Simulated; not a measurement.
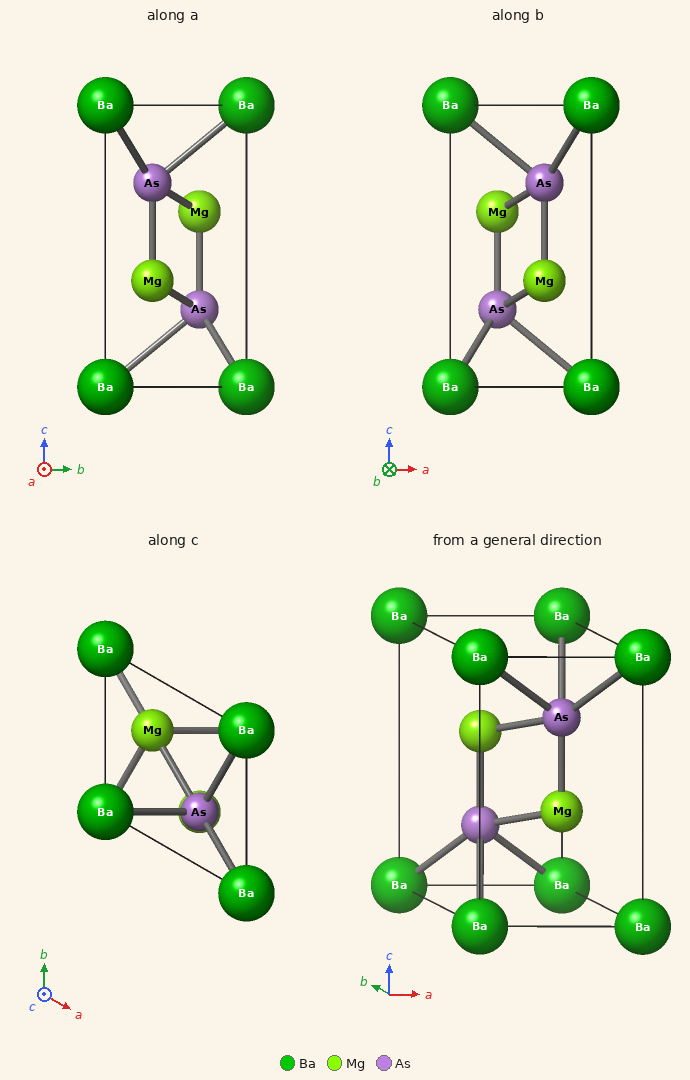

Shown here is a ball-and-stick view of the crystal, taken along the a axis, along the b axis, along the c axis and from a general direction. Lines trace the edges of the conventional unit cell.

Read off the composition.

BaMg2As2. The cell holds 1 Ba, 2 Mg, 2 As, counting shared atoms by their share.

What lattice type does the structure have?

Primitive hexagonal lattice; the crystal system is trigonal.

Determine the space group.

P-3m1 (No. 164), with Ba on 1a, Mg on 2d and As on 2d.

Name the structure type.

CaAl₂Si₂ type.

What kind of network do the bonds form?

With all bonds counted the structure is a three-dimensional framework. Leaving out the bonds to Ba, what remains is MgAs layers parallel to (001).

It goes back to a structure listed in the Materials Project. Earlier steps of the study, as a rule a relaxation of our own, may have changed the cell and positions, so they can lie some per cent off the listed ones. A calculation with the program used it as input.

The r2SCAN single point behind this (5 atoms in its input) took 21 s on one thread of Arm Neoverse V1, with a peak memory of 0.77 GiB. The host was shared, so the time is rough. The program was a development build.
